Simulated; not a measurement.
A series of calculations on AlCu$_{3}$

### Vibrations

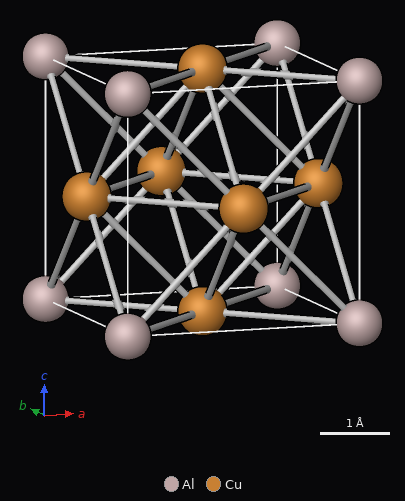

Phonons of a crystal of AlCu3, at the zone centre. A ball-and-stick model of the cell of the calculation, seen slightly off an axis.

Theory: DFT LDA, scalar-relativistic, plane waves, PAW. Settings: plane-wave cutoff 420 eV; k-point mesh 12 × 12 × 12; occupations fermi dirac; smearing width 0.15 eV; no spin polarisation.

The frequencies depend somewhat on the k-mesh and the smearing.

### List the optical modes.

The calculation's cell holds 4 atoms, so there are 9 optical modes, in 3 levels. The optical modes span T₂u + 2T₁u. No level is unstable.

```
level  symmetry  frequency (cm⁻¹)         activity
    1       T₂u               168           silent
    2       T₁u               203  infrared-active
    3       T₁u               311  infrared-active
```

In this calculation the crystal has no gap, so free carriers would screen its infrared response.

The displacement patterns (one member of each degenerate set):

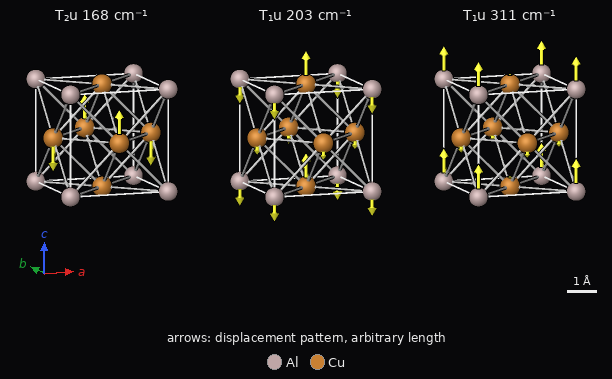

### Vibrations

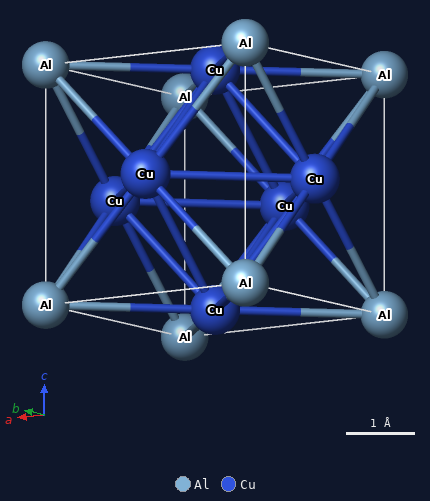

Phonons of a crystal of AlCu$_{3}$ at 1.02 times its rest volume, space group Pm-3m (No. 221), at the zone centre. The picture is a ball-and-stick view of the cell of the calculation, seen from a free direction.

Method: DFT LDA, scalar-relativistic, plane waves, PAW.

The input:
```yaml
crystal:
  lattice:
    - [3.6133512093, 0.0, 0.0]
    - [0.0, 3.6133512093, 0.0]
    - [0.0, 0.0, 3.6133512093]
  atoms:
    - { symbol: Al, position: [0.0, 0.0, 0.0] }
    - { symbol: Cu, position: [0.5, 0.5, 0.0] }
    - { symbol: Cu, position: [0.5, 0.0, 0.5] }
    - { symbol: Cu, position: [0.0, 0.5, 0.5] }
basis:
  ecutwfc: 420
kpoints:
  mp_grid: { grid: [12, 12, 12] }
hamiltonian:
  xc: lda
scf:
  occupations: { method: fermi_dirac, width: 0.15 }
output:
  eigenvalues: true
phonons:
  method: dfpt
  eigenvectors: true
  qmesh: [2, 2, 2]
  temperatures: { t_max: 1000, t_step: 100 }
  qpath:
    path:
      - [[0.0, 0.0, 0.0], [0.0, 0.5, 0.0], [0.5, 0.5, 0.0], [0.0, 0.0, 0.0], [0.5, 0.5, 0.5], [0.0, 0.5, 0.0]]
      - [[0.5, 0.5, 0.5], [0.5, 0.5, 0.0]]
    npoints: 8
```

Command:
```bash
dft run input.yaml --threads 2 --pin off --max-ram 6144MiB --backend cpu --events-out ev --progress --plain --runs-dir out
```

The frequencies depend somewhat on the k-mesh and the smearing.

**List the optical modes.**

The calculation's cell holds 4 atoms, so there are 9 optical modes, in 3 levels. The optical modes span T₂u + 2T₁u. No level is unstable.

```
level  symmetry  frequency (cm⁻¹)         activity
    1       T₂u               161           silent
    2       T₁u               195  infrared-active
    3       T₁u               299  infrared-active
```

In this calculation the crystal has no gap, so free carriers would screen its infrared response.

The modes drawn as arrows (one member of each degenerate set):

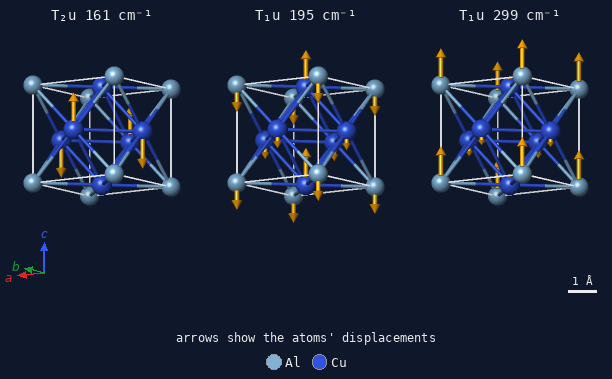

### One mode

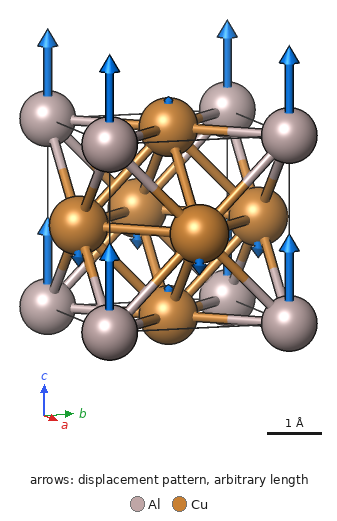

One vibrational mode of a crystal of AlCu3 at 0.98 times its rest volume at the zone centre. The blue arrows give the relative displacements of the atoms. Style: ball-and-stick. Shown: the cell of the calculation, slightly off an axis.

Level of theory: DFT LDA, scalar-relativistic, plane waves, PAW. Settings: plane-wave cutoff 420 eV; k-point mesh 12 × 12 × 12; occupations fermi dirac; smearing width 0.15 eV; no spin polarisation.

The frequencies depend somewhat on the k-mesh and the smearing.

> Give the symmetry, activity and frequency of this mode.

This is the T₁u mode (triply degenerate; one member of the set is drawn) at 9.7 THz, the highest optical level, infrared-active by symmetry. All motion is along c; the kinetic energy is shared as Al 73 %, Cu 27 %. In this calculation the crystal has no gap, so free carriers would screen its infrared response.

Timing: 3 timed runs behind this (LDA phonon) took 4.3 to 4.9 min of wall time each, on 2 threads of Intel Xeon 6975P-C (Granite Rapids). The hosts were shared, and the program was a development build.
